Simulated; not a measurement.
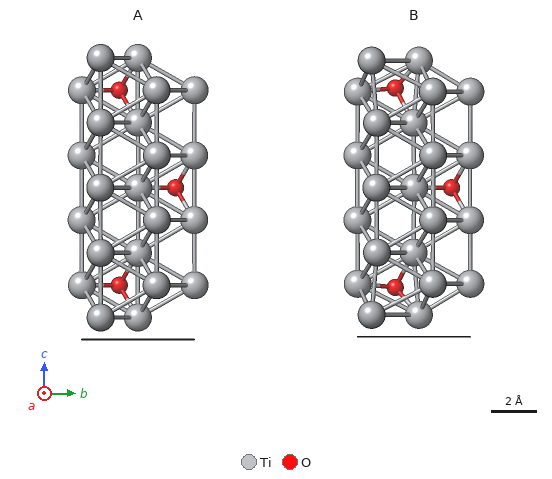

Two geometries of a slab of composition Ti₆O (cut from the P-31m phase), drawn at one scale. One is the start of a relaxation, the other its converged end. A ball-and-stick model of the cell of the calculation, outlined in the plane, without the vacuum (origin shifted), seen along the a axis.

All numbers below come from DFT PBE, scalar-relativistic, plane waves, PAW. Settings: plane-wave cutoff 420 eV; k-point mesh 7 × 7 × 1; occupations gaussian; smearing width 0.1 eV; no spin polarisation; dipole correction; atoms relaxed in a fixed cell; force threshold 0.02 eV/Å; at most 60 steps.

### Which geometry has the lower energy?

Structure B is the relaxed one. Case: (1 0 0) slab, atoms relaxed. The slab is the (1 0 0) face of Ti6O. The largest moves, 0.26 Å, are those of Ti atoms. By element the largest moves are Ti 0.26 Å, O 0.10 Å. The cell stays as it was. Some distances before and after: Ti–Ti 2.838 → 3.166 Å, Ti–Ti 2.997 → 3.238 Å, Ti–Ti 2.963 → 2.730 Å, Ti–Ti 2.934 → 3.115 Å. Among the angles between lasting bonds that change: Ti–O–Ti 91.2° → 104.7°, Ti–O–Ti 180.0° → 169.1°, Ti–O–Ti 180.0° → 171.2°. The energy falls by 0.621 eV per cell of the calculation in 5 geometry steps. Largest force component: 0.81 eV/Å at the start, 0.011 eV/Å at the end.

Timing: the PBE relaxation behind this (21 atoms in its input) took 4.3 min of wall time on 4 threads of Intel Xeon 6975P-C (Granite Rapids), with a peak memory of 3 GiB. Launch command: `dft run input.yaml --threads 4 --pin off --max-ram 10240MiB --backend cpu --events-out ev --progress --plain --runs-dir out`. The host was shared with other jobs. The program was a development build.
